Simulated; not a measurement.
Read the following structure.

```
Cu O
1.0
     4.09168    0.00000    0.00000
     0.00000    4.09168    0.00000
     0.00000    0.00000    4.09168
Cu O
4 2
Direct
  0.25000 0.25000 0.25000
  0.25000 0.75000 0.75000
  0.75000 0.75000 0.25000
  0.75000 0.25000 0.75000
  0.00000 0.00000 0.00000
  0.50000 0.50000 0.50000
```

What does this file describe?

Its composition is Cu$_{2}$O. The symmetry is that of Pn-3m (No. 224), on a primitive cubic lattice. It belongs to the family called cuprite (Cu₂O) type. With Z = 2, the cell contains 4 Cu, 2 O. The neighbours of Cu are two O in a linear arrangement at 1.77 Å. O bonds to four Cu in a tetrahedral arrangement at 1.77 Å. Some metal-metal contacts may not be counted. The bonds build a three-dimensional framework.

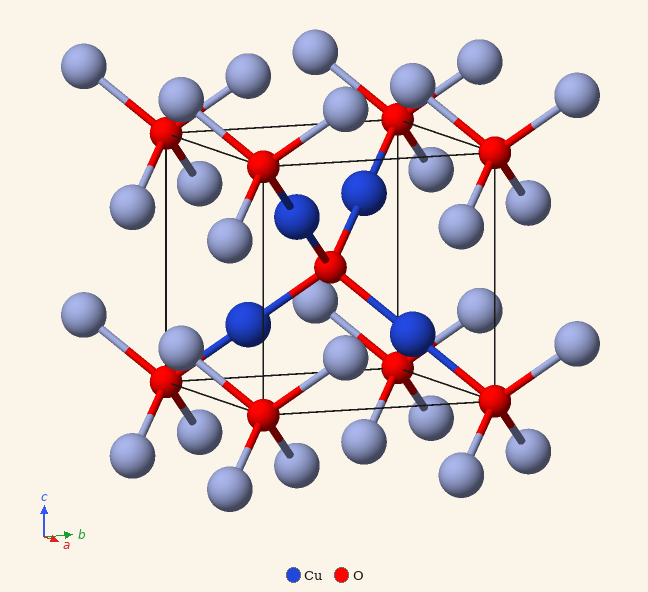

An orthographic ball-and-stick view of the structure, slightly off an axis. Thin lines show the conventional unit cell, with boundary atoms drawn in all their periodic places. Atoms of adjacent cells appear where they bond to atoms in the box, in fainter colours.

Its origin is a structure based on an entry of the Crystallography Open Database. The cell was then strained or its atoms displaced on purpose. It was run through an electronic-structure code as a DFT input.

At this level of theory the run's own cell isn't at rest (compressed, at 15 GPa), so its distances can differ from those at equilibrium, the more so the softer the solid.

Timing: a run of the PBEsol single point behind this (6 atoms in its input) needed 3.5 s on one thread of Intel Xeon 6975P-C (Granite Rapids), with a peak memory of 0.44 GiB. The command was `dft run input.yaml --threads 1 --pin off --max-ram 2560MiB --backend cpu --events-out ev --progress --plain --runs-dir out`. The host was shared, so the time is rough. The program was a development build.
